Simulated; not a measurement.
## Run report: Ge₂Pt, geometry relaxation (part 3 of 3)

Continued. System: Ge₂Pt (slab, 27 atoms in the cell). Method: DFT PBE, scalar-relativistic, plane waves, PAW, no spin polarisation; cutoff 420 eV, 6×6×1 k-mesh, Gaussian smearing of 0.1 eV. The structure derives from an entry of the Crystallography Open Database. It belongs to a series of runs on one base structure; here: (0 0 1) slab, atoms relaxed.

Output, continued
```
--- Relaxed structure (6 steps of the walk, 6 accepted, 0 SCFs on fresh bases) ---
  F+E_penalty+E_count = -190021.69905992 eV   max|allowed force component| = 1.511e-2 eV/Å
  atoms:
    - { symbol: Ge, position: [0.6642643282006516, 0.8599370122532781, 0.2833652960306517] }
    - { symbol: Ge, position: [0.33573567179934843, 0.14006298774672202, 0.2833652960306517] }
    - { symbol: Pt, position: [0.49999999999999994, 0.5, 0.27901287222356824] }
    - { symbol: Ge, position: [0.8252791325923454, 0.3697879367246822, 0.33041157834749096] }
    - { symbol: Ge, position: [0.17472086740765463, 0.630212063275318, 0.33041157834749096] }
    - { symbol: Pt, position: [-1.0966756871580378e-18, 0.0, 0.33121758458276085] }
    - { symbol: Ge, position: [0.6666091228028348, 0.8716451937373754, 0.38927941021821183] }
    - { symbol: Ge, position: [0.3333908771971651, 0.1283548062626247, 0.38927941021821183] }
    - { symbol: Pt, position: [0.49999999999999994, 0.5, 0.38994561357761315] }
    - { symbol: Ge, position: [0.8310182361368442, 0.37253584182796384, 0.4437034120401803] }
    - { symbol: Ge, position: [0.16898176386315575, 0.6274641581720363, 0.4437034120401803] }
    - { symbol: Pt, position: [-6.2284205753222505e-19, 0.0, 0.4432105476765168] }
    - { symbol: Ge, position: [0.6727052929090579, 0.8724155847137531, 0.4999999959781878] }
    - { symbol: Ge, position: [0.3272947070909421, 0.12758441528624692, 0.4999999959781878] }
    - { symbol: Pt, position: [0.49999999999999994, 0.5, 0.5000000054405703] }
    - { symbol: Ge, position: [0.831018236499022, 0.3725358428194279, 0.5562965977776856] }
    - { symbol: Ge, position: [0.1689817635009781, 0.6274641571805722, 0.5562965977776856] }
    - { symbol: Pt, position: [6.669204307629681e-19, 0.0, 0.5567894390419963] }
    - { symbol: Ge, position: [0.666609124692305, 0.8716451933007452, 0.6107205824744288] }
    - { symbol: Ge, position: [0.33339087530769485, 0.12835480669925486, 0.6107205824744288] }
    - { symbol: Pt, position: [0.49999999999999994, 0.5, 0.6100543988775231] }
    - { symbol: Ge, position: [0.825279130474065, 0.3697879386224181, 0.6695884271394531] }
    - { symbol: Ge, position: [0.17472086952593494, 0.630212061377582, 0.6695884271394531] }
    - { symbol: Pt, position: [1.1407562468457764e-18, 0.0, 0.6687824063855884] }
    - { symbol: Ge, position: [0.6642643275513176, 0.859937012724825, 0.7166346971753741] }
    - { symbol: Ge, position: [0.33573567244868247, 0.14006298727517505, 0.7166346971753741] }
    - { symbol: Pt, position: [0.49999999999999994, 0.5, 0.720987137830538] }
```

Trajectory as extended XYZ (Å, eV, eV/Å), 6 frames, from step=1 to step=6
```
27
Lattice="5.8248 0.0000 0.0000 0.0000 6.2730 0.0000 0.0000 0.0000 26.9924" Properties=species:S:1:pos:R:3:forces:R:3 step=1 energy=-190021.31459
Ge    3.8985    5.4722    7.5000    0.0685  -0.7006   0.3786
Ge    1.9264    0.8008    7.5000   -0.0685   0.7006   0.3786
Pt    2.9124    3.1365    7.5000    0.0000   0.0000   0.4785
Ge    4.8388    2.3357    8.9990   -0.5152  -0.0670  -0.3946
Ge    0.9861    3.9373    8.9990    0.5152   0.0670  -0.3946
Pt    0.0000    0.0000    8.9990    0.0000   0.0000  -0.3915
Ge    3.8985    5.4722   10.4981   -0.1912  -0.0543  -0.1119
Ge    1.9264    0.8008   10.4981    0.1912   0.0543  -0.1119
Pt    2.9124    3.1365   10.4981    0.0000   0.0000   0.1858
Ge    4.8388    2.3357   11.9971   -0.0381   0.0162  -0.0680
Ge    0.9861    3.9373   11.9971    0.0381  -0.0162  -0.0680
Pt    0.0000    0.0000   11.9971    0.0000   0.0000  -0.0619
Ge    3.8985    5.4722   13.4962    0.0736  -0.0259   0.0000
Ge    1.9264    0.8008   13.4962   -0.0736   0.0259   0.0000
Pt    2.9124    3.1365   13.4962    0.0000   0.0000   0.0000
Ge    4.8388    2.3357   14.9952   -0.0381   0.0162   0.0680
Ge    0.9861    3.9373   14.9952    0.0381  -0.0162   0.0680
Pt    0.0000    0.0000   14.9952    0.0000   0.0000   0.0619
Ge    3.8985    5.4722   16.4943   -0.1912  -0.0543   0.1119
Ge    1.9264    0.8008   16.4943    0.1912   0.0543   0.1119
Pt    2.9124    3.1365   16.4943    0.0000   0.0000  -0.1858
Ge    4.8388    2.3357   17.9933   -0.5152  -0.0670   0.3946
Ge    0.9861    3.9373   17.9933    0.5152   0.0670   0.3946
Pt    0.0000    0.0000   17.9933    0.0000   0.0000   0.3915
Ge    3.8985    5.4722   19.4924    0.0685  -0.7006  -0.3786
Ge    1.9264    0.8008   19.4924   -0.0685   0.7006  -0.3786
Pt    2.9124    3.1365   19.4924    0.0000   0.0000  -0.4785
27
Lattice="5.8248 0.0000 0.0000 0.0000 6.2730 0.0000 0.0000 0.0000 26.9924" Properties=species:S:1:pos:R:3:forces:R:3 step=2 energy=-190021.64373
Ge    3.8587    5.3812    7.6654    0.1316   0.1623  -0.0754
Ge    1.9661    0.8917    7.6654   -0.1316  -0.1623  -0.0754
Pt    2.9124    3.1365    7.5590    0.0000   0.0000  -0.2267
Ge    4.8081    2.3277    8.9294    0.1631  -0.1343  -0.0222
Ge    1.0167    3.9453    8.9294   -0.1631   0.1343  -0.0222
Pt    0.0000    0.0000    8.9761    0.0000   0.0000  -0.2238
Ge    3.8818    5.4647   10.4688   -0.0115   0.0483   0.2553
Ge    1.9430    0.8083   10.4688    0.0115  -0.0483   0.2553
Pt    2.9124    3.1365   10.4911    0.0000   0.0000   0.2694
Ge    4.8347    2.3379   11.9745    0.0064   0.0143   0.0239
Ge    0.9901    3.9350   11.9745   -0.0064  -0.0143   0.0239
Pt    0.0000    0.0000   11.9638    0.0000   0.0000   0.0178
Ge    3.9129    5.4752   13.4962    0.1113  -0.0379   0.0000
Ge    1.9119    0.7977   13.4962   -0.1113   0.0379   0.0000
Pt    2.9124    3.1365   13.4962    0.0000   0.0000   0.0000
Ge    4.8347    2.3379   15.0179    0.0064   0.0143  -0.0239
Ge    0.9901    3.9350   15.0179   -0.0064  -0.0143  -0.0239
Pt    0.0000    0.0000   15.0286    0.0000   0.0000  -0.0178
Ge    3.8818    5.4647   16.5236   -0.0115   0.0483  -0.2553
Ge    1.9430    0.8083   16.5236    0.0115  -0.0483  -0.2553
Pt    2.9124    3.1365   16.5013    0.0000   0.0000  -0.2694
Ge    4.8081    2.3277   18.0630    0.1631  -0.1343   0.0222
Ge    1.0167    3.9453   18.0630   -0.1631   0.1343   0.0222
Pt    0.0000    0.0000   18.0163    0.0000   0.0000   0.2238
Ge    3.8587    5.3812   19.3270    0.1316   0.1623   0.0754
Ge    1.9661    0.8917   19.3270   -0.1316  -0.1623   0.0754
Pt    2.9124    3.1365   19.4334    0.0000   0.0000   0.2267
27
Lattice="5.8248 0.0000 0.0000 0.0000 6.2730 0.0000 0.0000 0.0000 26.9924" Properties=species:S:1:pos:R:3:forces:R:3 step=3 energy=-190021.69277
Ge    3.8696    5.3904    7.6464    0.0362   0.0480   0.0205
Ge    1.9552    0.8826    7.6464   -0.0362  -0.0480   0.0205
Pt    2.9124    3.1365    7.5280    0.0000   0.0000   0.0057
Ge    4.8084    2.3220    8.9166   -0.0073  -0.0171   0.0056
Ge    1.0164    3.9509    8.9166    0.0073   0.0171   0.0056
Pt    0.0000    0.0000    8.9638    0.0000   0.0000  -0.1200
Ge    3.8850    5.4695   10.5018   -0.0209  -0.0174   0.0429
Ge    1.9399    0.8034   10.5018    0.0209   0.0174   0.0429
Pt    2.9124    3.1365   10.5160    0.0000   0.0000   0.0537
Ge    4.8383    2.3368   11.9869    0.0037   0.0195  -0.0469
Ge    0.9865    3.9362   11.9869   -0.0037  -0.0195  -0.0469
Pt    0.0000    0.0000   11.9798    0.0000   0.0000  -0.0684
Ge    3.9148    5.4707   13.4962   -0.0159  -0.0094   0.0000
Ge    1.9101    0.8023   13.4962    0.0159   0.0094   0.0000
Pt    2.9124    3.1365   13.4962    0.0000   0.0000   0.0000
Ge    4.8383    2.3368   15.0055    0.0037   0.0195   0.0469
Ge    0.9865    3.9362   15.0055   -0.0037  -0.0195   0.0469
Pt    0.0000    0.0000   15.0126    0.0000   0.0000   0.0684
Ge    3.8850    5.4695   16.4906   -0.0209  -0.0174  -0.0429
Ge    1.9399    0.8034   16.4906    0.0209   0.0174  -0.0429
Pt    2.9124    3.1365   16.4764    0.0000   0.0000  -0.0537
Ge    4.8084    2.3220   18.0758   -0.0073  -0.0171  -0.0056
Ge    1.0164    3.9509   18.0758    0.0073   0.0171  -0.0056
Pt    0.0000    0.0000   18.0286    0.0000   0.0000   0.1200
Ge    3.8696    5.3904   19.3460    0.0362   0.0480  -0.0205
Ge    1.9552    0.8826   19.3460   -0.0362  -0.0480  -0.0205
Pt    2.9124    3.1365   19.4644    0.0000   0.0000  -0.0057
27
Lattice="5.8248 0.0000 0.0000 0.0000 6.2730 0.0000 0.0000 0.0000 26.9924" Properties=species:S:1:pos:R:3:forces:R:3 step=4 energy=-190021.69413
Ge    3.8614    5.3954    7.6427    0.0594   0.0072   0.0174
Ge    1.9634    0.8776    7.6427   -0.0594  -0.0072   0.0174
Pt    2.9124    3.1365    7.5444    0.0000   0.0000  -0.0351
Ge    4.8076    2.3195    8.9302    0.0036  -0.0060  -0.0208
Ge    1.0172    3.9535    8.9302   -0.0036   0.0060  -0.0208
Pt    0.0000    0.0000    8.9248    0.0000   0.0000   0.0606
Ge    3.8805    5.4683   10.5010    0.0527   0.0115   0.0106
Ge    1.9444    0.8047   10.5010   -0.0527  -0.0115   0.0106
Pt    2.9124    3.1365   10.5333    0.0000   0.0000   0.0052
Ge    4.8451    2.3411   11.9859   -0.0354  -0.0744  -0.0326
Ge    0.9797    3.9319   11.9859    0.0354   0.0744  -0.0326
Pt    0.0000    0.0000   11.9587    0.0000   0.0000  -0.0128
Ge    3.9233    5.4684   13.4962   -0.0247   0.0645   0.0000
Ge    1.9015    0.8045   13.4962    0.0247  -0.0645   0.0000
Pt    2.9124    3.1365   13.4962    0.0000   0.0000   0.0000
Ge    4.8451    2.3411   15.0064   -0.0354  -0.0744   0.0326
Ge    0.9797    3.9319   15.0064    0.0354   0.0744   0.0326
Pt    0.0000    0.0000   15.0337    0.0000   0.0000   0.0128
Ge    3.8805    5.4683   16.4914    0.0527   0.0115  -0.0106
Ge    1.9444    0.8047   16.4914   -0.0527  -0.0115  -0.0106
Pt    2.9124    3.1365   16.4591    0.0000   0.0000  -0.0052
Ge    4.8076    2.3195   18.0622    0.0036  -0.0060   0.0208
Ge    1.0172    3.9535   18.0622   -0.0036   0.0060   0.0208
Pt    0.0000    0.0000   18.0676    0.0000   0.0000  -0.0606
Ge    3.8614    5.3954   19.3497    0.0594   0.0072  -0.0174
Ge    1.9634    0.8776   19.3497   -0.0594  -0.0072  -0.0174
Pt    2.9124    3.1365   19.4480    0.0000   0.0000   0.0351
27
Lattice="5.8248 0.0000 0.0000 0.0000 6.2730 0.0000 0.0000 0.0000 26.9924" Properties=species:S:1:pos:R:3:forces:R:3 step=5 energy=-190021.69906
Ge    3.8692    5.3944    7.6487   -0.0003   0.0084   0.0015
Ge    1.9556    0.8786    7.6487    0.0003  -0.0084   0.0015
Pt    2.9124    3.1365    7.5312    0.0000   0.0000  -0.0008
Ge    4.8071    2.3197    8.9186   -0.0089   0.0025  -0.0040
Ge    1.0177    3.9533    8.9186    0.0089  -0.0025  -0.0040
Pt    0.0000    0.0000    8.9404    0.0000   0.0000   0.0049
Ge    3.8829    5.4678   10.5076   -0.0016   0.0036  -0.0066
Ge    1.9419    0.8052   10.5076    0.0016  -0.0036  -0.0066
Pt    2.9124    3.1365   10.5256    0.0000   0.0000   0.0005
Ge    4.8405    2.3369   11.9766    0.0049  -0.0007   0.0151
Ge    0.9843    3.9361   11.9766   -0.0049   0.0007   0.0151
Pt    0.0000    0.0000   11.9633    0.0000   0.0000  -0.0049
Ge    3.9184    5.4726   13.4962    0.0079  -0.0031   0.0000
Ge    1.9064    0.8003   13.4962   -0.0079   0.0031   0.0000
Pt    2.9124    3.1365   13.4962    0.0000   0.0000   0.0000
Ge    4.8405    2.3369   15.0158    0.0049  -0.0007  -0.0151
Ge    0.9843    3.9361   15.0158   -0.0049   0.0007  -0.0151
Pt    0.0000    0.0000   15.0291    0.0000   0.0000   0.0049
Ge    3.8829    5.4678   16.4848   -0.0016   0.0036   0.0066
Ge    1.9419    0.8052   16.4848    0.0016  -0.0036   0.0066
Pt    2.9124    3.1365   16.4668    0.0000   0.0000  -0.0005
Ge    4.8071    2.3197   18.0738   -0.0089   0.0025   0.0040
Ge    1.0177    3.9533   18.0738    0.0089  -0.0025   0.0040
Pt    0.0000    0.0000   18.0520    0.0000   0.0000  -0.0049
Ge    3.8692    5.3944   19.3437   -0.0003   0.0084  -0.0015
Ge    1.9556    0.8786   19.3437    0.0003  -0.0084  -0.0015
Pt    2.9124    3.1365   19.4612    0.0000   0.0000   0.0008
27
Lattice="5.8248 0.0000 0.0000 0.0000 6.2730 0.0000 0.0000 0.0000 26.9924" Properties=species:S:1:pos:R:3:forces:R:3 step=6 energy=-190021.69906
Ge    3.8692    5.3944    7.6487   -0.0004   0.0084   0.0015
Ge    1.9556    0.8786    7.6487    0.0004  -0.0084   0.0015
Pt    2.9124    3.1365    7.5312    0.0000   0.0000  -0.0007
Ge    4.8071    2.3197    8.9186   -0.0089   0.0025  -0.0040
Ge    1.0177    3.9533    8.9186    0.0089  -0.0025  -0.0040
Pt    0.0000    0.0000    8.9404    0.0000   0.0000   0.0049
Ge    3.8829    5.4678   10.5076   -0.0016   0.0036  -0.0066
Ge    1.9419    0.8052   10.5076    0.0016  -0.0036  -0.0066
Pt    2.9124    3.1365   10.5256    0.0000   0.0000   0.0005
Ge    4.8405    2.3369   11.9766    0.0049  -0.0007   0.0151
Ge    0.9843    3.9361   11.9766   -0.0049   0.0007   0.0151
Pt    0.0000    0.0000   11.9633    0.0000   0.0000  -0.0049
Ge    3.9184    5.4726   13.4962    0.0079  -0.0031   0.0000
Ge    1.9064    0.8003   13.4962   -0.0079   0.0031   0.0000
Pt    2.9124    3.1365   13.4962    0.0000   0.0000   0.0000
Ge    4.8405    2.3369   15.0158    0.0049  -0.0007  -0.0151
Ge    0.9843    3.9361   15.0158   -0.0049   0.0007  -0.0151
Pt    0.0000    0.0000   15.0291    0.0000   0.0000   0.0049
Ge    3.8829    5.4678   16.4848   -0.0016   0.0036   0.0066
Ge    1.9419    0.8052   16.4848    0.0016  -0.0036   0.0066
Pt    2.9124    3.1365   16.4668    0.0000   0.0000  -0.0005
Ge    4.8071    2.3197   18.0738   -0.0089   0.0025   0.0040
Ge    1.0177    3.9533   18.0738    0.0089  -0.0025   0.0040
Pt    0.0000    0.0000   18.0520    0.0000   0.0000  -0.0049
Ge    3.8692    5.3944   19.3437   -0.0004   0.0084  -0.0015
Ge    1.9556    0.8786   19.3437    0.0004  -0.0084  -0.0015
Pt    2.9124    3.1365   19.4612    0.0000   0.0000   0.0007
```

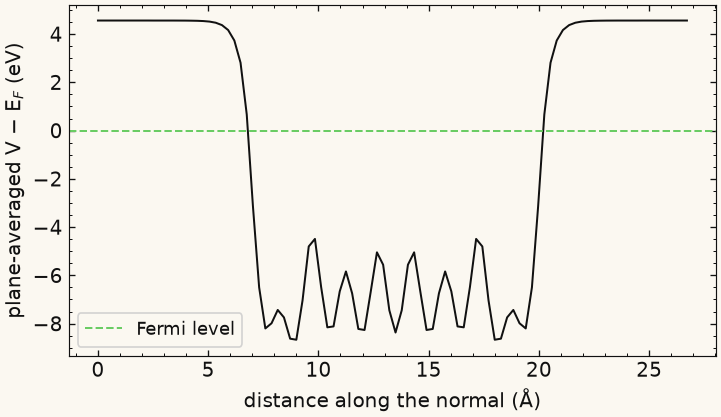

*Plane average of the electrostatic potential energy of an electron across the cell, from the Fermi level.*

The vacuum level lies 4.56 eV above the Fermi level.

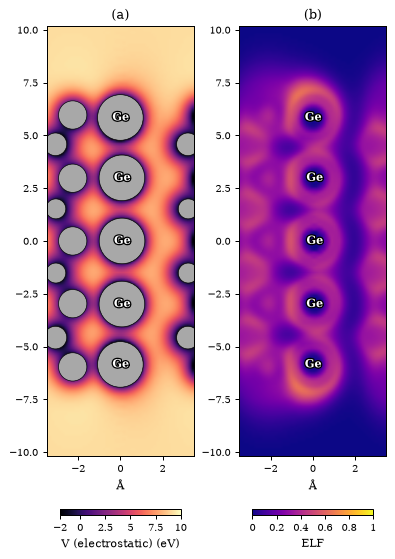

*(a) electrostatic potential (local pseudopotential plus Hartree) felt by an electron; (b) ELF on the (100) plane of the calculation cell, a cut from vacuum to vacuum. Grey discs, where drawn, cover atomic cores.*

In a PAW calculation such maps are meaningful between the atoms, not at the nuclei.

This output came from the following input.

The input
```yaml
crystal:
  lattice:
    - [5.8248247346, 0.0, 0.0]
    - [0.0, 6.2729746453, 0.0]
    - [0.0, 0.0, 26.9923928004]
  atoms:
    - { symbol: Ge, position: [0.6692850807, 0.8723376774, 0.2778560632] }
    - { symbol: Ge, position: [0.3307149193, 0.1276623226, 0.2778560632] }
    - { symbol: Pt, position: [0.5, 0.5, 0.2778560632] }
    - { symbol: Ge, position: [0.8307149193, 0.3723376774, 0.3333920474] }
    - { symbol: Ge, position: [0.1692850807, 0.6276623226, 0.3333920474] }
    - { symbol: Pt, position: [0.0, 0.0, 0.3333920474] }
    - { symbol: Ge, position: [0.6692850807, 0.8723376774, 0.3889280316] }
    - { symbol: Ge, position: [0.3307149193, 0.1276623226, 0.3889280316] }
    - { symbol: Pt, position: [0.5, 0.5, 0.3889280316] }
    - { symbol: Ge, position: [0.8307149193, 0.3723376774, 0.4444640158] }
    - { symbol: Ge, position: [0.1692850807, 0.6276623226, 0.4444640158] }
    - { symbol: Pt, position: [0.0, 0.0, 0.4444640158] }
    - { symbol: Ge, position: [0.6692850807, 0.8723376774, 0.5] }
    - { symbol: Ge, position: [0.3307149193, 0.1276623226, 0.5] }
    - { symbol: Pt, position: [0.5, 0.5, 0.5] }
    - { symbol: Ge, position: [0.8307149193, 0.3723376774, 0.5555359842] }
    - { symbol: Ge, position: [0.1692850807, 0.6276623226, 0.5555359842] }
    - { symbol: Pt, position: [0.0, 0.0, 0.5555359842] }
    - { symbol: Ge, position: [0.6692850807, 0.8723376774, 0.6110719684] }
    - { symbol: Ge, position: [0.3307149193, 0.1276623226, 0.6110719684] }
    - { symbol: Pt, position: [0.5, 0.5, 0.6110719684] }
    - { symbol: Ge, position: [0.8307149193, 0.3723376774, 0.6666079526] }
    - { symbol: Ge, position: [0.1692850807, 0.6276623226, 0.6666079526] }
    - { symbol: Pt, position: [0.0, 0.0, 0.6666079526] }
    - { symbol: Ge, position: [0.6692850807, 0.8723376774, 0.7221439368] }
    - { symbol: Ge, position: [0.3307149193, 0.1276623226, 0.7221439368] }
    - { symbol: Pt, position: [0.5, 0.5, 0.7221439368] }
basis:
  ecutwfc: 420
kpoints:
  mp_grid: { grid: [6, 6, 1] }
hamiltonian:
  xc: pbe
scf:
  occupations: { method: gaussian, width: 0.1 }
output:
  forces: true
  eigenvalues: true
  write_density: true
  write_potential: true
  elf: true
  volumetric_format: npy
relax:
  adjacent_minimum: "off"
  f_tol: 0.02
  max_steps: 60
efield:
  axis: 3
  dipole_correction: true
  ramp_width: 0.04
```

Run as:
```bash
dft run input.yaml --threads 4 --pin off --max-ram 10240MiB --backend cpu --events-out ev --progress --plain --runs-dir out
```

Summary

```json
{"quantity": "outcome", "value": "converged"}
{"quantity": "electrons treated", "value": "414"}
{"quantity": "free energy", "value": "−190021.6991 eV"}
{"quantity": "work function, top face", "value": "4.56 eV"}
{"quantity": "work function, bottom face", "value": "4.56 eV"}
{"quantity": "Fermi energy", "value": "4.589 eV"}
{"quantity": "gap on the k-point mesh", "value": "none (metallic)"}
{"quantity": "final volume", "value": "986.27 Å³"}
{"quantity": "work function (upper face)", "value": "4.56 eV"}
{"quantity": "largest force (length of the vector) at the end", "value": "0.016 eV/Å"}
{"quantity": "hardware", "value": "4 threads of Arm Neoverse V1, 24 GiB of memory available, shared host"}
{"quantity": "wall time", "value": "23 min (CPU time 1.5 h)"}
{"quantity": "peak memory", "value": "6.3 GiB"}
```

Notes

The program warns: the exchange-correlation potential is rough where the density is thin. Spin–orbit coupling is left out, which matters for Pt.
